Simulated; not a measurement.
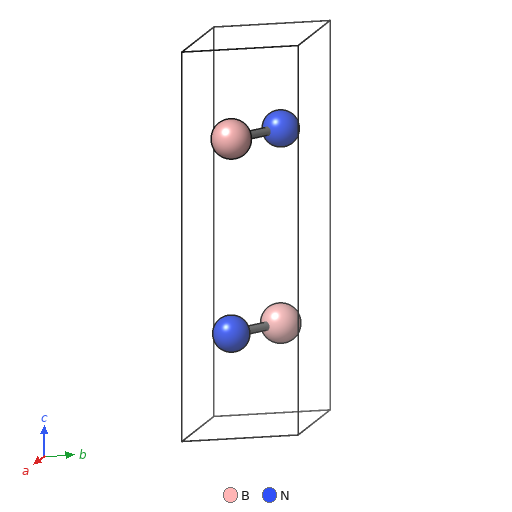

System: interstitial (added H) in BN. The picture shows the cell.

The given structure:
```xyz
4
Lattice="2.5122 0.0000 0.0000 -1.2561 2.1756 0.0000 0.0000 0.0000 8.3432" Properties=species:S:1:pos:R:3 pbc="T T T"
B     0.0000    1.4504    2.0858
B     1.2561    0.7252    6.2574
N     0.0000    1.4504    6.2574
N     1.2561    0.7252    2.0858
```

Method: charge states of a point defect in a periodic supercell, each relaxed, energies over the elements' standard states with the Fermi level at the host's valence band top, point-charge and potential alignment terms added, no band filling term, levels over that top; plane waves with PAW datasets; energies extrapolated to zero smearing. Level: PBE, allowed.

- host atoms in supercell: 48
- wave cutoff: 420 eV
- k mesh: 2×2×2
- occupations: Gaussian
- smearing width: 0.01 eV
- k shift: (0, 0, 0) (mesh steps)
- start displacement: 0 Å
- defect kind: interstitial
- added element: H
- defect place: (0, 0, 0) (fraction of the host cell vector)
- host gap: 4.399 eV
- static dielectric xx yy zz: (5.47, 5.47, 2.14)

Predict the formation energy of each charge state against the Fermi level.

The stable charge changes at 3.22 eV (0/−1) above the valence band top. Of the charges run, the lowest is 0 at the valence band top, 0 at mid-gap and −1 at the conduction band bottom, 4.40 eV higher. With the Fermi level at mid-gap the formation energy is 2.4 eV against the elements' standard states.

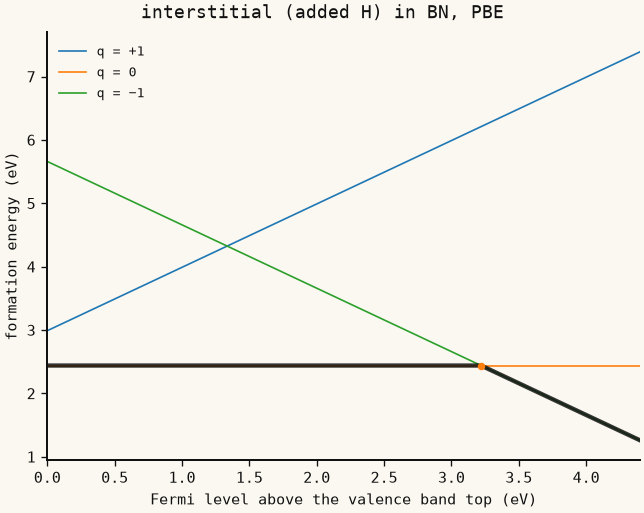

The thick line follows the lowest charge state; the axis spans the host's computed gap.

Keep in mind: charged cell in a neutralising background; coarse k mesh; potential alignment in doubt; small supercell; symmetry that the supercell leaves at the site kept.

Wall times: PBE single point (48 atoms), 2.5 s; PBE relaxation (3 runs, 49 atoms), 29 to 40 s each. They ran on 4 threads of Intel Xeon 6975P-C (Granite Rapids). Launch command: `dft run input.yaml --threads 4 --pin off --max-ram 6144MiB --backend cpu --events-out ev --progress --plain --runs-dir out`. This isn't a like-for-like benchmark. The machines were shared, so the times are rough. The program was a development build.
